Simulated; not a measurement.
**Geometry relaxation of Ga$_{24}$P$_{25}$ (charge +2) (part 4 of 4)**

Continued. System: Ga$_{24}$P$_{25}$ (defect cell, 49 atoms in the cell, total charge +2). Method: DFT PBE, scalar-relativistic, plane waves, PAW, spin-polarised; cutoff 420 eV, 2×2×2 k-mesh, Gaussian smearing of 0.01 eV, collinear spins. The structure derives from a Materials Project entry. It belongs to a series of runs on one base structure; here: P interstitial, charge +2, atoms relaxed at the host's cell.

File populations.tsv, continued
```
41	P	0_3S	-	0.670774	0.668909
41	P	1_3P	-	1.823488	1.809857
42	P	0_3S	-	0.669689	0.667902
42	P	1_3P	-	1.824540	1.811593
43	P	0_3S	-	0.705140	0.702731
43	P	1_3P	-	1.757841	1.753435
44	P	0_3S	-	0.705140	0.702731
44	P	1_3P	-	1.757841	1.753435
45	P	0_3S	-	0.666079	0.664316
45	P	1_3P	-	1.823800	1.812252
46	P	0_3S	-	0.705140	0.702731
46	P	1_3P	-	1.757841	1.753435
47	P	0_3S	-	0.670774	0.668909
47	P	1_3P	-	1.823488	1.809857
48	P	0_3S	-	0.846040	0.785681
48	P	1_3P	-	1.689281	1.438695
```

Trajectory as extended XYZ (Å, eV, eV/Å), 4 of the 8 frames kept, from step=1 to step=8
```
49
Lattice="7.7622 0.0000 -6.3938 -3.8811 -6.7223 -6.3938 -3.8811 6.7223 -6.3938" Properties=species:S:1:pos:R:3:forces:R:3 step=1 energy=-109715.49683
Ga    0.0153   -2.2082   -3.2018   -0.0043  -0.0093  -0.0326
Ga   -1.9015    1.1205   -9.6182   -0.0288  -0.0031   0.0456
Ga   -1.9200    1.0908   -3.2018   -0.0060   0.0083  -0.0326
Ga    3.8682   -2.1737   -9.5950    0.0447   0.3101  -0.0039
Ga   -0.0517    4.4368   -9.5950   -0.2909  -0.1163  -0.0039
Ga    1.9212    1.0865   -9.6182    0.0117   0.0265   0.0456
Ga    1.9047    1.1174   -3.2018    0.0102   0.0010  -0.0326
Ga   -5.6384    1.2298   -9.5344    0.2797   0.1564   0.0036
Ga   -3.8166   -2.2632   -9.5950    0.2462  -0.1938  -0.0039
Ga    1.7542   -5.4979   -9.5344   -0.2753   0.1640   0.0036
Ga    3.8843    4.2681   -9.5344   -0.0044  -0.3204   0.0036
Ga   -0.0197   -2.2070   -9.6182    0.0171  -0.0234   0.0456
Ga    5.8058   -1.1325   -6.4684    0.0685   0.0227  -0.3584
Ga   -3.8551    2.2426   -6.4283    0.0802   0.0023  -0.0188
Ga    3.8697    2.2173   -6.4283   -0.0381  -0.0706  -0.0188
Ga    1.9257   -1.1176   -6.4203   -0.0724   0.0345  -0.0181
Ga   -1.9221    5.5942   -6.4684   -0.0539   0.0479  -0.3584
Ga    0.0051    2.2265   -6.4203    0.0063  -0.0800  -0.0181
Ga   -3.8837   -4.4617   -6.4684   -0.0146  -0.0706  -0.3584
Ga   -0.0040    2.2533  -12.8459    0.0039  -0.0115   0.0432
Ga    1.9534   -1.1232  -12.8459   -0.0119   0.0024   0.0432
Ga   -0.0146   -4.4599   -6.4283   -0.0421   0.0683  -0.0188
Ga   -1.9495   -1.1301  -12.8459    0.0081   0.0091   0.0432
Ga   -1.9308   -1.1089   -6.4203    0.0661   0.0455  -0.0181
P    -3.8779    4.4805   -7.2142   -0.0112  -0.0017   0.0677
P    -1.9279    1.1198   -7.2341   -0.0208   0.0067   0.0026
P     5.8192    1.1182   -7.2142    0.0042   0.0105   0.0677
P     3.8539   -2.2346   -7.2350    0.0334  -0.0541   0.0679
P     0.0083    4.4549   -7.2350    0.0302   0.0560   0.0679
P     1.9337    1.1097   -7.2341    0.0162   0.0147   0.0026
P    -1.9412   -5.5986   -7.2142    0.0070  -0.0089   0.0677
P     1.9597    1.1361  -13.5901   -0.0821  -0.0436  -0.0191
P    -3.8622   -2.2203   -7.2350   -0.0636  -0.0018   0.0679
P    -1.9638    1.1291  -13.5901    0.0789  -0.0493  -0.0191
P     0.0041   -2.2652  -13.5901    0.0033   0.0930  -0.0191
P    -0.0059   -2.2295   -7.2341    0.0046  -0.0213   0.0026
P    -1.9279   -1.1299   -4.0306   -0.0299  -0.0558   0.0054
P    -3.7878    2.3037  -10.4438   -0.0052  -0.0240  -0.0197
P     3.8890    2.1284  -10.4438   -0.0181   0.0165  -0.0197
P     1.9219   -1.1312  -10.4551   -0.0040  -0.0489  -0.0154
P     1.9424   -1.1047   -4.0306    0.0633   0.0020   0.0054
P     0.0188    2.2300  -10.4551    0.0444   0.0209  -0.0154
P    -0.0146    2.2345   -4.0306   -0.0334   0.0538   0.0054
P     3.8773   -4.4294  -10.4920   -0.0023  -0.2135   0.2452
P    -5.7746   -1.1432  -10.4920   -0.1838   0.1087   0.2452
P    -0.1012   -4.4322  -10.4438    0.0234   0.0074  -0.0197
P     1.8973    5.5726  -10.4920    0.1860   0.1048   0.2452
P    -1.9406   -1.0988  -10.4551   -0.0403   0.0280  -0.0154
P     0.0000    0.0000  -16.5823    0.0000   0.0000   0.0140
49
Lattice="7.7622 0.0000 -6.3938 -3.8811 -6.7223 -6.3938 -3.8811 6.7223 -6.3938" Properties=species:S:1:pos:R:3:forces:R:3 step=3 energy=-109715.65110
Ga    0.0304   -2.2000   -3.2108   -0.0110  -0.0138   0.0614
Ga   -1.8881    1.1250   -9.6165   -0.0040  -0.0032  -0.0141
Ga   -1.9205    1.0737   -3.2108   -0.0064   0.0164   0.0614
Ga    3.8790   -2.1281   -9.5901   -0.0267  -0.1113   0.1070
Ga   -0.0966    4.4234   -9.5901    0.1098   0.0325   0.1070
Ga    1.9183    1.0727   -9.6165   -0.0008   0.0050  -0.0141
Ga    1.8901    1.1264   -3.2108    0.0174  -0.0026   0.0614
Ga   -5.5598    1.2714   -9.5302   -0.1013  -0.0594  -0.0768
Ga   -3.7825   -2.2953   -9.5901   -0.0830   0.0788   0.1070
Ga    1.6788   -5.4506   -9.5302    0.1020  -0.0580  -0.0768
Ga    3.8810    4.1792   -9.5302   -0.0008   0.1174  -0.0768
Ga   -0.0302   -2.1976   -9.6165    0.0047  -0.0019  -0.0141
Ga    5.8238   -1.1286   -6.4893   -0.0569  -0.0155   0.2589
Ga   -3.8476    2.2303   -6.4497   -0.0639   0.0137   0.0106
Ga    3.8553    2.2169   -6.4497    0.0438   0.0485   0.0106
Ga    1.9222   -1.1131   -6.4348    0.0690  -0.0284   0.0021
Ga   -1.9345    5.6079   -6.4893    0.0419  -0.0415   0.2589
Ga    0.0029    2.2213   -6.4348   -0.0099   0.0740   0.0021
Ga   -3.8893   -4.4792   -6.4893    0.0150   0.0570   0.2589
Ga    0.0030    2.2507  -12.8416   -0.0013   0.0249  -0.0684
Ga    1.9477   -1.1280  -12.8416    0.0222  -0.0114  -0.0684
Ga   -0.0077   -4.4473   -6.4497    0.0201  -0.0622   0.0106
Ga   -1.9507   -1.1228  -12.8416   -0.0209  -0.0135  -0.0684
Ga   -1.9251   -1.1081   -6.4348   -0.0591  -0.0456   0.0021
P    -3.8735    4.4714   -7.2190    0.0090   0.0095  -0.0659
P    -1.9254    1.1159   -7.2432    0.0139  -0.0015  -0.0122
P     5.8090    1.1189   -7.2190    0.0037  -0.0125  -0.0659
P     3.8650   -2.2371   -7.2249   -0.0157   0.0531  -0.0381
P     0.0049    4.4658   -7.2249   -0.0381  -0.0401  -0.0381
P     1.9291    1.1095   -7.2432   -0.0082  -0.0113  -0.0122
P    -1.9356   -5.5902   -7.2190   -0.0127   0.0031  -0.0659
P     1.9548    1.1261  -13.5960    0.0501   0.0299   0.0077
P    -3.8699   -2.2286   -7.2249    0.0538  -0.0129  -0.0381
P    -1.9527    1.1298  -13.5960   -0.0509   0.0284   0.0077
P    -0.0021   -2.2560  -13.5960    0.0008  -0.0583   0.0077
P    -0.0037   -2.2254   -7.2432   -0.0057   0.0128  -0.0122
P    -1.9151   -1.1416   -4.0466    0.0165  -0.0003  -0.0144
P    -3.7391    2.3272  -10.4721   -0.0458  -0.0057   0.0181
P     3.8850    2.0745  -10.4721    0.0179   0.0425   0.0181
P     1.9138   -1.1425  -10.4585    0.0084  -0.0106  -0.0021
P     1.9462   -1.0877   -4.0466   -0.0080   0.0144  -0.0144
P     0.0325    2.2287  -10.4585    0.0050   0.0126  -0.0021
P    -0.0311    2.2293   -4.0466   -0.0085  -0.0142  -0.0144
P     3.8782   -4.4636  -10.4498   -0.0042  -0.2327  -0.3766
P    -5.8047   -1.1268  -10.4498   -0.1994   0.1200  -0.3766
P    -0.1459   -4.4017  -10.4721    0.0279  -0.0368   0.0181
P     1.9265    5.5904  -10.4498    0.2037   0.1127  -0.3766
P    -1.9463   -1.0862  -10.4585   -0.0134  -0.0020  -0.0021
P     0.0000    0.0000  -16.3853    0.0000   0.0000   0.6087
49
Lattice="7.7622 0.0000 -6.3938 -3.8811 -6.7223 -6.3938 -3.8811 6.7223 -6.3938" Properties=species:S:1:pos:R:3:forces:R:3 step=6 energy=-109715.79472
Ga    0.0412   -2.1898   -3.2136    0.0045   0.0035  -0.0058
Ga   -1.8718    1.1297   -9.6271    0.0052   0.0007   0.0087
Ga   -1.9170    1.0592   -3.2136    0.0008  -0.0057  -0.0058
Ga    3.8777   -2.2101   -9.5839    0.0121  -0.0002   0.0149
Ga   -0.0249    4.4632   -9.5839   -0.0059   0.0106   0.0149
Ga    1.9143    1.0562   -9.6271   -0.0020  -0.0049   0.0087
Ga    1.8758    1.1305   -3.2136   -0.0053   0.0022  -0.0058
Ga   -5.5367    1.2852   -9.5517    0.0236   0.0110  -0.0527
Ga   -3.8528   -2.2531   -9.5839   -0.0062  -0.0104   0.0149
Ga    1.6553   -5.4375   -9.5517   -0.0213   0.0149  -0.0527
Ga    3.8814    4.1523   -9.5517   -0.0022  -0.0259  -0.0527
Ga   -0.0424   -2.1859   -9.6271   -0.0032   0.0041   0.0087
Ga    5.8367   -1.1198   -6.4726    0.0288   0.0172  -0.0512
Ga   -3.8481    2.2358   -6.4552    0.0271  -0.0022  -0.0137
Ga    3.8603    2.2147   -6.4552   -0.0154  -0.0224  -0.0137
Ga    1.9306   -1.1130   -6.4315   -0.0227   0.0127   0.0091
Ga   -1.9486    5.6146   -6.4726   -0.0293   0.0163  -0.0512
Ga   -0.0014    2.2285   -6.4315    0.0004  -0.0260   0.0091
Ga   -3.8881   -4.4948   -6.4726    0.0005  -0.0335  -0.0512
Ga    0.0056    2.2574  -12.8562   -0.0007   0.0180   0.0254
Ga    1.9521   -1.1336  -12.8562    0.0160  -0.0084   0.0254
Ga   -0.0122   -4.4505   -6.4552   -0.0117   0.0245  -0.0137
Ga   -1.9578   -1.1238  -12.8562   -0.0153  -0.0096   0.0254
Ga   -1.9292   -1.1155   -6.4315    0.0223   0.0133   0.0091
P    -3.8732    4.4752   -7.2309   -0.0012  -0.0122   0.0004
P    -1.9245    1.1129   -7.2492   -0.0029   0.0019   0.0022
P     5.8123    1.1167   -7.2309   -0.0100   0.0071   0.0004
P     3.8754   -2.2248   -7.2175    0.0070  -0.0321   0.0073
P    -0.0109    4.4686   -7.2175    0.0244   0.0221   0.0073
P     1.9260    1.1102   -7.2492    0.0031   0.0016   0.0022
P    -1.9391   -5.5919   -7.2309    0.0112   0.0051   0.0004
P     1.9646    1.1301  -13.6102   -0.0066  -0.0043   0.0157
P    -3.8644   -2.2438   -7.2175   -0.0313   0.0100   0.0073
P    -1.9610    1.1364  -13.6102    0.0070  -0.0036   0.0157
P    -0.0036   -2.2664  -13.6102   -0.0004   0.0079   0.0157
P    -0.0015   -2.2231   -7.2492   -0.0002  -0.0035   0.0022
P    -1.9263   -1.1633   -4.0421    0.0164   0.0053  -0.0255
P    -3.7227    2.3395  -10.4802   -0.0063  -0.0096  -0.0054
P     3.8874    2.0542  -10.4802   -0.0051   0.0103  -0.0054
P     1.9270   -1.1664  -10.4637   -0.0289   0.0113  -0.0152
P     1.9706   -1.0866   -4.0421   -0.0129   0.0116  -0.0255
P     0.0466    2.2520  -10.4637    0.0046  -0.0306  -0.0152
P    -0.0443    2.2499   -4.0421   -0.0036  -0.0169  -0.0255
P     3.8774   -4.5448  -10.4753   -0.0003  -0.0050   0.1246
P    -5.8746   -1.0855  -10.4753   -0.0042   0.0027   0.1246
P    -0.1647   -4.3937  -10.4802    0.0114  -0.0007  -0.0054
P     1.9972    5.6303  -10.4753    0.0045   0.0023   0.1246
P    -1.9736   -1.0857  -10.4637    0.0242   0.0193  -0.0152
P     0.0000    0.0000  -16.1223    0.0000   0.0000  -0.1166
49
Lattice="7.7622 0.0000 -6.3938 -3.8811 -6.7223 -6.3938 -3.8811 6.7223 -6.3938" Properties=species:S:1:pos:R:3:forces:R:3 step=8 energy=-109715.79879
Ga    0.0428   -2.1896   -3.2150    0.0005  -0.0007   0.0006
Ga   -1.8708    1.1307   -9.6269   -0.0003   0.0007   0.0005
Ga   -1.9176    1.0577   -3.2150   -0.0009  -0.0001   0.0006
Ga    3.8797   -2.2045   -9.5787    0.0013   0.0004   0.0008
Ga   -0.0307    4.4622   -9.5787   -0.0010   0.0009   0.0008
Ga    1.9146    1.0548   -9.6269    0.0008  -0.0001   0.0005
Ga    1.8748    1.1318   -3.2150    0.0004   0.0008   0.0006
Ga   -5.5332    1.2853   -9.5568    0.0012   0.0003   0.0000
Ga   -3.8490   -2.2577   -9.5787   -0.0003  -0.0013   0.0008
Ga    1.6535   -5.4346   -9.5568   -0.0009   0.0009   0.0000
Ga    3.8797    4.1492   -9.5568   -0.0003  -0.0012   0.0000
Ga   -0.0438   -2.1855   -9.6269   -0.0005  -0.0006   0.0005
Ga    5.8403   -1.1183   -6.4702    0.0035   0.0020  -0.0034
Ga   -3.8464    2.2330   -6.4594    0.0026   0.0008  -0.0035
Ga    3.8570    2.2146   -6.4594   -0.0006  -0.0027  -0.0035
Ga    1.9301   -1.1131   -6.4326   -0.0048   0.0026   0.0008
Ga   -1.9516    5.6170   -6.4702   -0.0035   0.0020  -0.0034
Ga   -0.0011    2.2280   -6.4326    0.0002  -0.0054   0.0008
Ga   -3.8887   -4.4987   -6.4702    0.0000  -0.0041  -0.0034
Ga    0.0065    2.2576  -12.8535   -0.0001  -0.0029   0.0032
Ga    1.9518   -1.1344  -12.8535   -0.0024   0.0015   0.0032
Ga   -0.0106   -4.4476   -6.4594   -0.0020   0.0019  -0.0035
Ga   -1.9584   -1.1231  -12.8535    0.0025   0.0013   0.0032
Ga   -1.9290   -1.1149   -6.4326    0.0046   0.0028   0.0008
P    -3.8723    4.4737   -7.2313   -0.0021  -0.0016  -0.0007
P    -1.9229    1.1126   -7.2503   -0.0025  -0.0013   0.0001
P     5.8105    1.1166   -7.2313   -0.0004   0.0026  -0.0007
P     3.8779   -2.2260   -7.2134    0.0003  -0.0017   0.0028
P    -0.0111    4.4714   -7.2134    0.0013   0.0011   0.0028
P     1.9250    1.1090   -7.2503    0.0001   0.0028   0.0001
P    -1.9382   -5.5904   -7.2313    0.0025  -0.0010  -0.0007
P     1.9644    1.1287  -13.6120   -0.0022  -0.0017   0.0006
P    -3.8668   -2.2454   -7.2134   -0.0016   0.0006   0.0028
P    -1.9597    1.1368  -13.6120    0.0026  -0.0011   0.0006
P    -0.0047   -2.2656  -13.6120   -0.0004   0.0028   0.0006
P    -0.0021   -2.2216   -7.2503    0.0023  -0.0015   0.0001
P    -1.9236   -1.1633   -4.0450   -0.0021  -0.0004  -0.0011
P    -3.7204    2.3400  -10.4839    0.0004   0.0005   0.0005
P     3.8867    2.0520  -10.4839    0.0003  -0.0006   0.0005
P     1.9247   -1.1664  -10.4628    0.0017  -0.0008  -0.0024
P     1.9692   -1.0843   -4.0450    0.0014  -0.0016  -0.0011
P     0.0478    2.2500  -10.4628   -0.0002   0.0019  -0.0024
P    -0.0456    2.2475   -4.0450    0.0007   0.0020  -0.0011
P     3.8781   -4.5426  -10.4651   -0.0009   0.0038   0.0024
P    -5.8731   -1.0872  -10.4651    0.0037  -0.0011   0.0024
P    -0.1663   -4.3920  -10.4839   -0.0007   0.0000   0.0005
P     1.9950    5.6298  -10.4651   -0.0028  -0.0027   0.0024
P    -1.9725   -1.0836  -10.4628   -0.0016  -0.0011  -0.0024
P     0.0000    0.0000  -16.1335    0.0000   0.0000  -0.0034
```

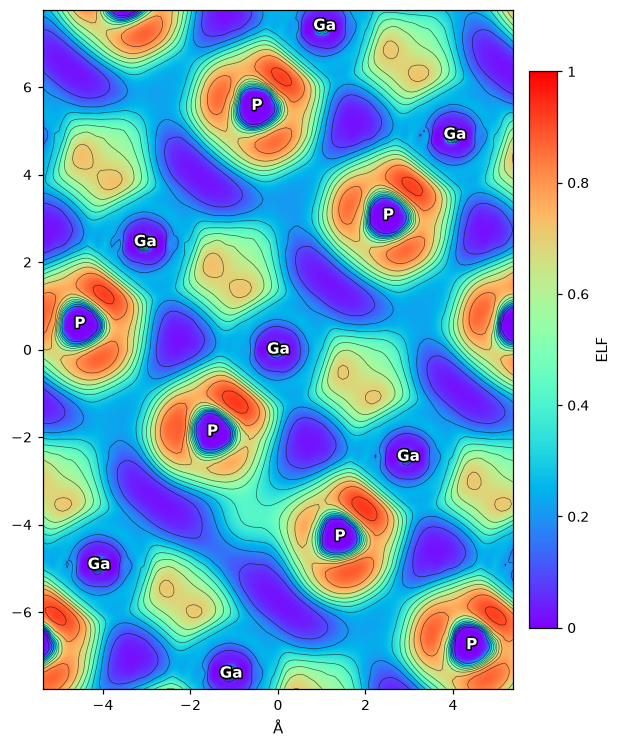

Figure 1. Electron localisation function on the (011̄) plane of the calculation cell. Ga–P (2.39 Å): the ELF is about 0.75 at the midpoint. Ga–P (2.40 Å): the ELF is about 0.75 at the midpoint. The strong features right at Ga lie inside the PAW spheres (semicore, d or f shells) and say nothing about bonding. The fields are those of the smooth PAW valence density.

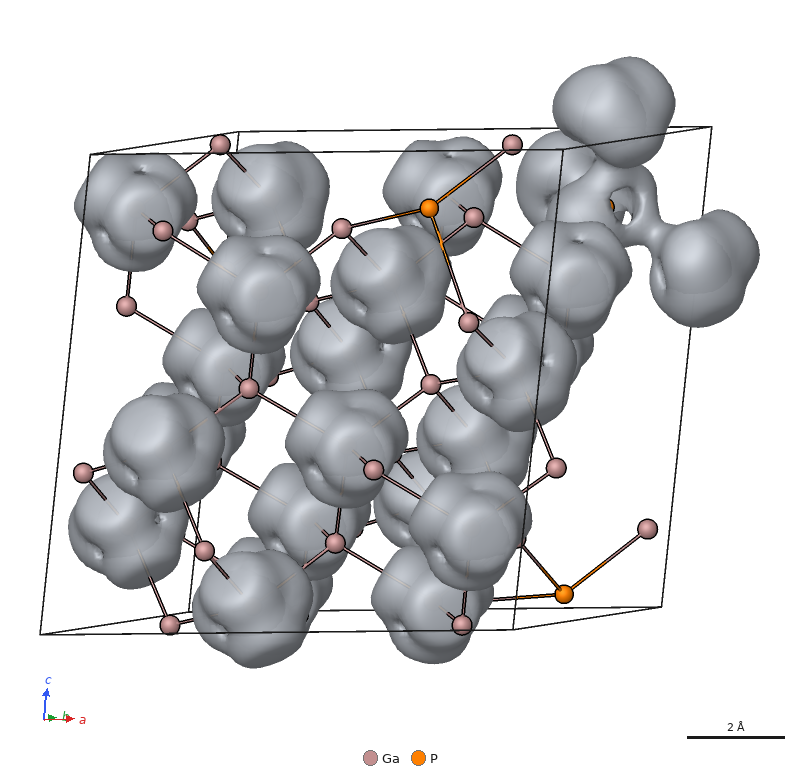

Figure 2. Isosurface of the ELF at 0.7 (grey), seen at an oblique angle. Only the valence region is drawn (cores and ρ < 0.01 e/Å³ removed). Sticks mark near contacts. The outline is the calculation cell. Along the contacts the grid gives the following. Ga–P (2.29 Å): the ELF peaks at about 0.90 between the atoms, which marks a covalent bond. P–P (2.30 Å): the ELF peaks at about 0.80 between the atoms (a covalent bond).

The PBE relaxation behind this (49 atoms in its input) took 8.5 min of wall time on 4 threads of virtual AMD Turin (Zen 5), with a peak memory of 4.8 GiB. The command was `dft run input.yaml --threads 4 --pin off --max-ram 10240MiB --backend cpu --events-out ev --progress --plain --runs-dir out`. The machine was shared, and the program was a development build.
